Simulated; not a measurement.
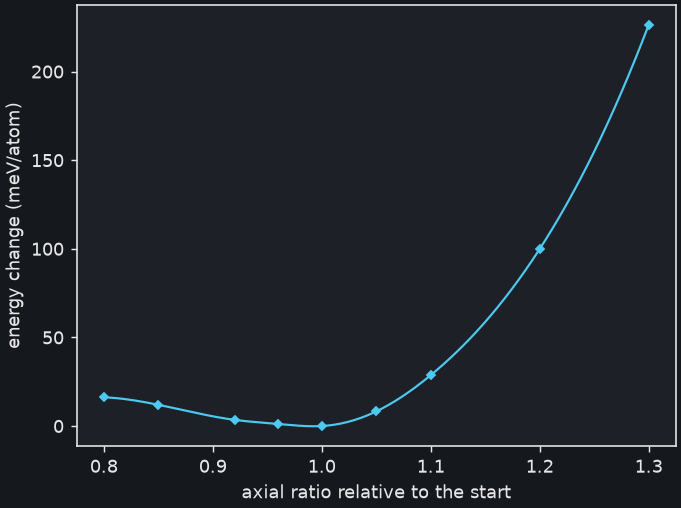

The figure shows the energy change against relative axial ratio.

Computed with an electronic-structure code: deformation of a crystal at fixed volume, lengths along the axis scaled against those across it, fractional coordinates fixed, by plane-wave density functional theory with PAW datasets, free energies less that of the undisturbed cell, pressure positive in compression; scalar-relativistic. Level: PBE, no spin polarisation.

**For which of these solids was it computed?**
A. Cd, P6_3/mmc (No. 194), 21.6 Å³/atom, path axial
B. Pb, Fm-3m (No. 225), 30.1 Å³/atom, path tetragonal
C. LiCl, Fm-3m (No. 225), 16.9 Å³/atom, path trigonal

A, Cd: energy change from 0 meV/atom to 226 meV/atom. The others give: Pb, energy change from 0 meV/atom to 261 meV/atom; LiCl, energy change from 0 meV/atom to 1349 meV/atom.

For Cd, limits of the calculation: reference crystal is not relaxed; the atomic fractions, and in a volume scan the shape, are frozen while scaling, which makes layered, chain and framework solids too stiff.

For LiCl, limits of the calculation: gap closes along the scan on a mesh chosen for the insulator; reference crystal is not relaxed.

For Pb, limits of the calculation: reference crystal is not relaxed.

Cost: 33 of the runs behind this (PBE single point) needed 0.6 to 17 s of wall time each (median 8.6 s), on one thread of Arm Neoverse V1 or Arm Neoverse V2. Launch command: `dft run input.yaml --threads 1 --pin off --max-ram 2560MiB --backend cpu --events-out ev --progress --plain --runs-dir out`. The hosts were shared with other jobs. The program was a development build.
